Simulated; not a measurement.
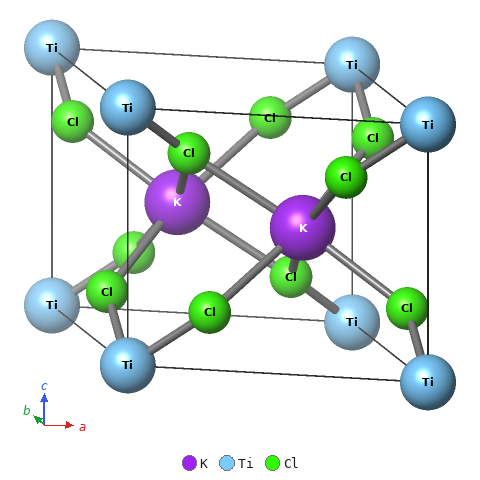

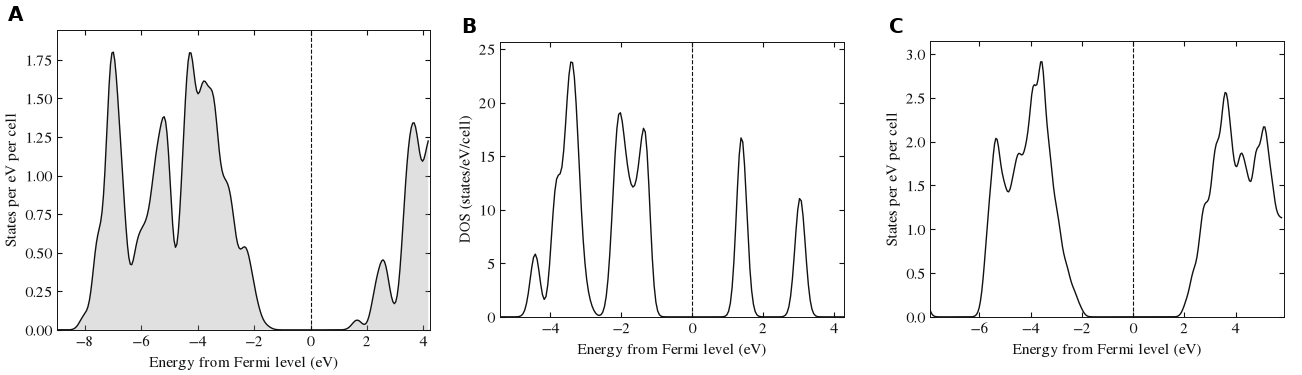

The first picture shows a structure, the second three computed total densities of states of different materials (energies from the Fermi level, put mid-gap where there is a gap; curves built from the levels of the k mesh are broadened by Gaussians of 0.3 to 0.4 eV). The structure was calculated with DFT, r2SCAN+rVV10, plane waves, PAW, no spin polarisation.

Which plot belongs to the structure shown?

Answer. B. The structure is K2TiCl6, space group P-31m (No. 162), 9 atoms in the cell, Li2ZrF6-162 type type, and the calculation gives a gap of 2.5 eV. The others: A is BeSe, space group Imm2 (No. 44), 2 atoms in the cell, shear (xy) strain −5.5% (HSE06, gap 3.2 eV); C is LiGaH4, space group I-42m, 6 atoms in the cell, BPS4-23 type type (r2SCAN+rVV10, gap 3.9 eV).

Run times: 3 timed runs behind this (inputs of 2 to 9 atoms) took 25 to 34 s of wall time each, on 2 to 4 threads of various AMD EPYC, Arm Neoverse and Intel Xeon processors. The hosts were shared, so the times are rough. The program was a development build.
